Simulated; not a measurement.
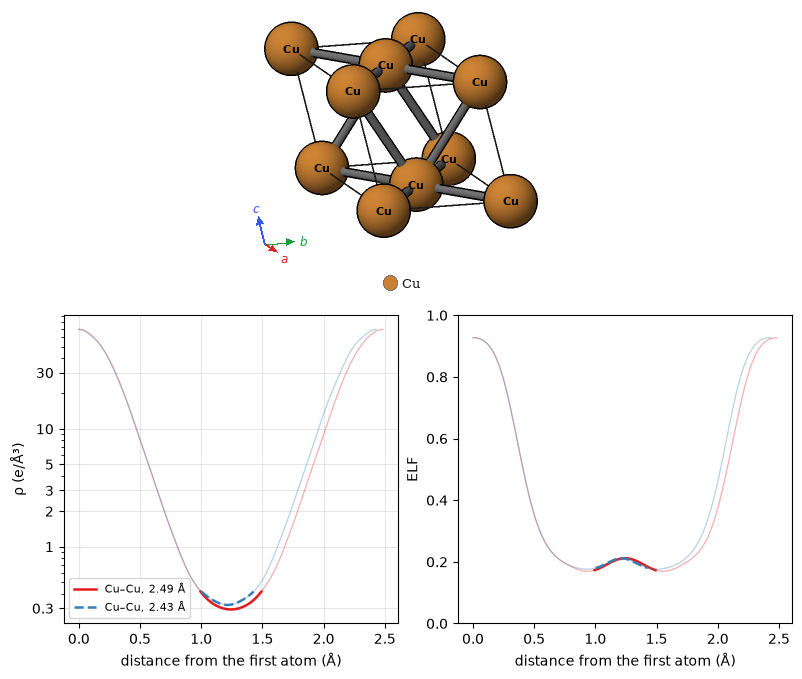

Figure 1: Cu. Valence charge density (pseudo) and electron localisation function along straight lines between neighbouring atoms. Thin, pale parts lie inside the atomic spheres. The structure is drawn too.

Space group P-1; a cell that goes back to a database of computed crystals (as listed there, or changed since), not necessarily the ambient phase; computed pressure about 8 GPa in this cell.

Level of theory: Kohn-Sham DFT of a periodic cell, PBE, built-in PAW.

Core electrons are frozen (PAW), and the valence fields are smoothed inside the atomic spheres.

The calculation's input:

```
crystal:
  lattice:
    - [-1.4613073134, 1.4715806188, 1.37398204]
    - [1.456053227, -1.4752289665, 1.37230683]
    - [1.4179584507, 1.4320280889, -1.3778349]
  atoms:
    - { symbol: Cu, position: [0.0, 0.0, 0.0] }
hamiltonian:
  xc: pbe
  pseudopotentials: { kind: paw }
kpoints:
  mp_grid: { grid: [13, 13, 13] }
scf:
  occupations: { method: fermi_dirac, width: 0.05 }
output:
  forces: true
  stress: true
  eigenvalues: true
  write_density: true
  write_potential: true
  elf: true
  volumetric_format: npy
```

Launched as:

```sh
dft run input.yaml --threads 2 --pin off --max-ram 5632MiB --backend cpu --events-out ev --progress --plain --runs-dir out
```

Below, planes, directions and counts refer to the standardised cell (a = 4.02 Å, b = 2.75 Å, c = 2.87 Å, α = 90.22°, β = 133.84°, γ = 89.74°).

Q: Compare the contacts.

A: Cu–Cu (2.49 Å): the density is about 0.29 e/Å³ at the midpoint; the ELF is about 0.20 at the midpoint: no shared electron pair shows on this line.
Cu–Cu (2.43 Å): ρ is about 0.32 e/Å³ halfway; the ELF is about 0.20 at the midpoint; no localised pair shows between them.

The PBE single point behind this needed 5.8 s of wall time on 2 threads of Arm Neoverse V2, with a peak memory of 0.46 GiB. The host was shared, so the time is rough. The program was a development build.
